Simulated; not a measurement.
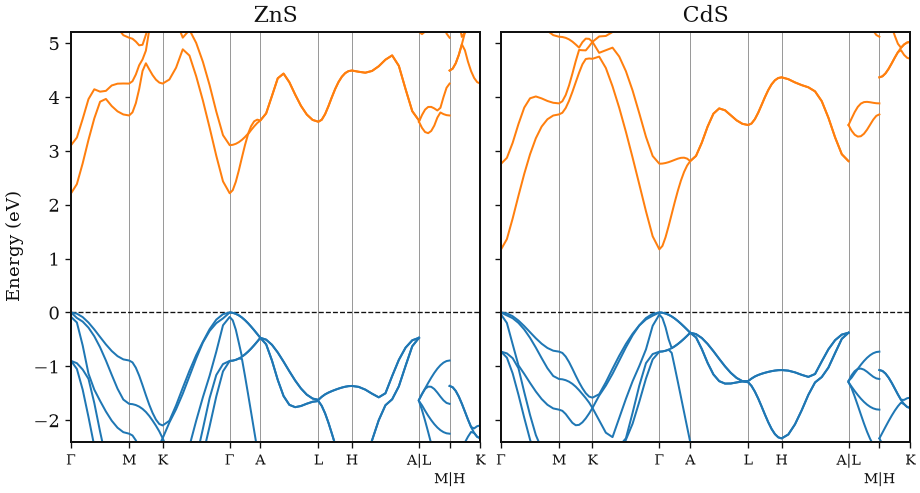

Band structures of two compounds with space group P6_3mc and 4 atoms in the cell that differ in one element, each in its own cell. Zero is the valence-band top, or the Fermi level for a metal. Method: DFT, PBE, plane waves, PAW, no spin polarisation.

What does putting Cd in place of Zn do to the gap?

Answer. Gaps along the path: ZnS 2.21 eV (direct), at 19.6 Å³ per atom; CdS 1.17 eV (direct), at 25.4 Å³ per atom. Going from Zn to the heavier Cd narrows the gap by 1.04 eV.

Cost: of two timed runs behind this (PBE band structure), the shorter took 8.6 s of wall time and the longer 9.1 s, on 2 threads of AMD EPYC 7R13 (Zen 3). Shared hosts; development build.
